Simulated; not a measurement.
Sn₇PbO₁₆ (cell with a defect)

The calculation's input:

```
crystal:
  lattice:
    - [-4.7684401124, 4.7684401124, 0.0]
    - [-4.7684401124, -4.7684401124, 0.0]
    - [4.7684401124, 0.0, 6.4247916922]
  atoms:
    - { symbol: Pb, position: [0.625, 0.125, 0.25] }
    - { symbol: Sn, position: [0.875, 0.375, 0.75] }
    - { symbol: Sn, position: [0.125, 0.625, 0.25] }
    - { symbol: Sn, position: [0.375, 0.875, 0.75] }
    - { symbol: Sn, position: [0.5, 0.5, 0.0] }
    - { symbol: Sn, position: [0.75, 0.75, 0.5] }
    - { symbol: Sn, position: [0.0, 0.0, 0.0] }
    - { symbol: Sn, position: [0.25, 0.25, 0.5] }
    - { symbol: O, position: [0.9312544453, 0.125, 0.25] }
    - { symbol: O, position: [0.1812544453, 0.375, 0.75] }
    - { symbol: O, position: [0.4312544453, 0.625, 0.25] }
    - { symbol: O, position: [0.6812544453, 0.875, 0.75] }
    - { symbol: O, position: [0.3187455547, 0.125, 0.25] }
    - { symbol: O, position: [0.5687455547, 0.375, 0.75] }
    - { symbol: O, position: [0.8187455547, 0.625, 0.25] }
    - { symbol: O, position: [0.0687455547, 0.875, 0.75] }
    - { symbol: O, position: [0.5, 0.1937455547, 0.0] }
    - { symbol: O, position: [0.75, 0.4437455547, 0.5] }
    - { symbol: O, position: [0.0, 0.6937455547, 0.0] }
    - { symbol: O, position: [0.25, 0.9437455547, 0.5] }
    - { symbol: O, position: [0.5, 0.8062544453, 0.0] }
    - { symbol: O, position: [0.75, 0.0562544453, 0.5] }
    - { symbol: O, position: [0.0, 0.3062544453, 0.0] }
    - { symbol: O, position: [0.25, 0.5562544453, 0.5] }
  host:
    lattice:
      - [4.7684401124, 0.0, 0.0]
      - [0.0, 4.7684401124, 0.0]
      - [0.0, 0.0, 3.2123958461]
    atoms:
      - { symbol: Sn, position: [0.5, 0.5, 0.5] }
      - { symbol: Sn, position: [0.0, 0.0, 0.0] }
      - { symbol: O, position: [0.1937455547, 0.8062544453, 0.5] }
      - { symbol: O, position: [0.8062544453, 0.1937455547, 0.5] }
      - { symbol: O, position: [0.3062544453, 0.3062544453, 0.0] }
      - { symbol: O, position: [0.6937455547, 0.6937455547, 0.0] }
basis:
  ecutwfc: 420
  xc_grid: 2
kpoints:
  mp_grid: { grid: [3, 3, 3], shift: [0.0, 0.0, 0.0] }
hamiltonian:
  xc: pbesol
scf:
  occupations: { method: gaussian, width: 0.02 }
output:
  forces: true
  stress: false
  eigenvalues: true
  charged_corrections: { defect_position: [0.625, 0.125, 0.25] }
  write_density: true
  write_potential: true
  elf: true
  volumetric_format: npy
relax:
  adjacent_minimum: "off"
  f_tol: 0.03
  max_steps: 40
```

Command:

```sh
dft run input.yaml --threads 8 --pin off --max-ram 16384MiB --backend cpu --events-out ev --progress --plain --runs-dir out
```

The fields are those of the run's last geometry, not of the input's.

The calculation used DFT PBEsol, scalar-relativistic, plane waves, PAW.

In a PAW calculation such maps are meaningful between the atoms, not at the nuclei.

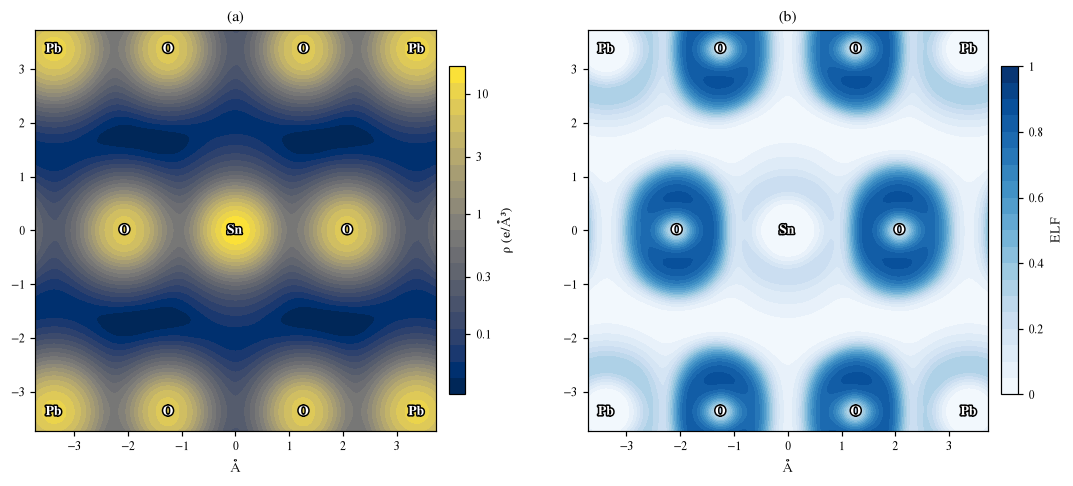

Figure 1. (a) valence pseudo-density; (b) ELF on the (001) plane of the calculation cell.

Q: Read the bonding off the picture.

A:
- The section cuts through Pb, Sn and O sites.
- Pb–O (2.11 Å): ρ is about 0.7 e/Å³ halfway; the ELF peaks at about 0.80 in the valence shell of O, 0.6 Å from its nucleus, and drops to about 0.25 between the two atoms.
- Between the atoms the lowest density in this plane is 0.03 e/Å³.
- The ELF also peaks beside O, away from the bonds: lone-pair regions.

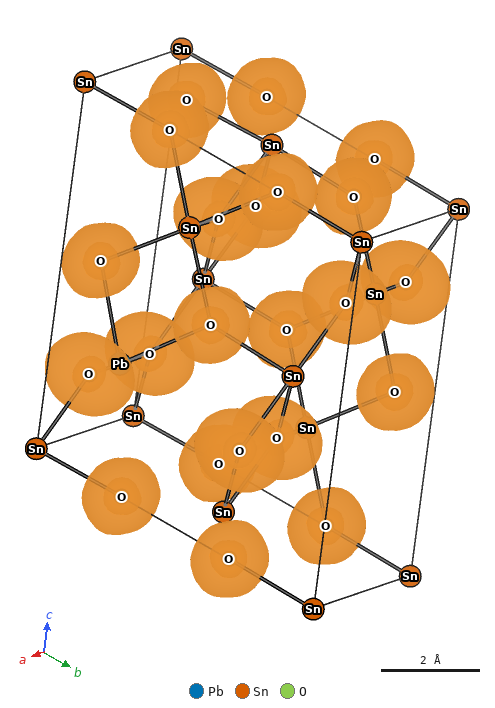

Figure 2. Isosurface of the electron localisation function at 0.7 (orange), seen slightly off an axis. Only the valence region is drawn (cores and ρ < 0.01 e/Å³ removed). Sticks mark near contacts.

Q: What do the ELF domains correspond to?

A: The ELF exceeds this value in 16 regions wrapped around O (the valence shell of each), counted in one cell of 24 atoms. Any copies at cell faces, edges or corners count once. Profiles from the grid: Sn–O (2.04 Å): the ELF peaks at about 0.80 in the valence shell of O, 0.6 Å from its nucleus, and is about 0.25 at the midpoint (no localised pair shows between them).

Q: Does the calculation make it a metal, or give it a gap?

A: It is gapped, with a Kohn–Sham gap of 0.71 eV at the computed k-points (the band edges may lie off the mesh, which would make the gap smaller).

The PBEsol relaxation behind this (24 atoms in its input) took 16 s (wall time) on 8 threads of Arm Neoverse V2, with a peak memory of 1.6 GiB. The machine was shared, and the program was a development build.
